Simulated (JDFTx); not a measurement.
BaH2: geometry relaxation (part 3 of 3)

The same run, continued: BaH2 (6 atoms in the cell); Kohn-Sham DFT of a periodic cell, r2SCAN, SG15-PBE-1.2, no spin polarisation (JDFTx 1.7.0 (patched build)); cutoff 1088.45 eV, 3×3×2 k-mesh, fermi-dirac of 0.05 eV. The structure derives from a Materials Project entry.

Geometry of the input (Å; fractional positions):
```
4.4620  0.0000  0.0000
-2.2310  3.8642  0.0000
0.0000  0.0000  6.0553
Ba 0.3333  0.6667  0.2500
Ba 0.6667  0.3333  0.7500
H  0.0000  0.0000  0.0000
H  0.0000  0.0000  0.5000
H  0.6667  0.3333  0.2500
H  0.3333  0.6667  0.7500
```

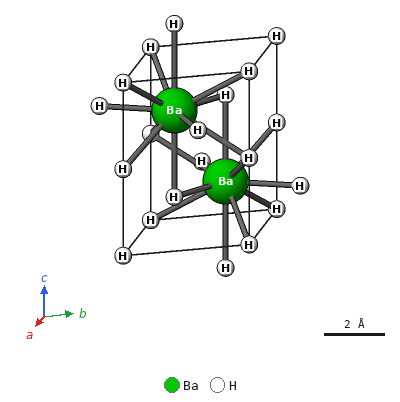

**Figure 1.** The starting structure (ball-and-stick view of the cell of the calculation, seen slightly off an axis; bonded neighbours outside the cell are drawn too). An atom can appear more than once, as a periodic image.

**Summary**

| quantity | value |
| --- | --- |
| outcome | converged |
| space group (tolerance 0.01 Å) | P6₃/mmc (194) |
| electrons treated | 24 |
| free energy | −1468.2978 eV |
| gap on the k-point mesh | 2.18 eV |
| pressure | 0.00 GPa |
| final volume | 103.42 Å³ |
| largest force (length of the vector) at the end | under 0.001 eV/Å |
| final cell | a = 4.429 Å, b = 4.429 Å, c = 6.088 Å, α = 90.00°, β = 90.00°, γ = 120.00° |

**Notes**

Points of doubt noted for this run: coarse mesh; metagga forces on grid.

Hardware used: 2 threads of Arm Neoverse N1. The host was shared with other jobs.
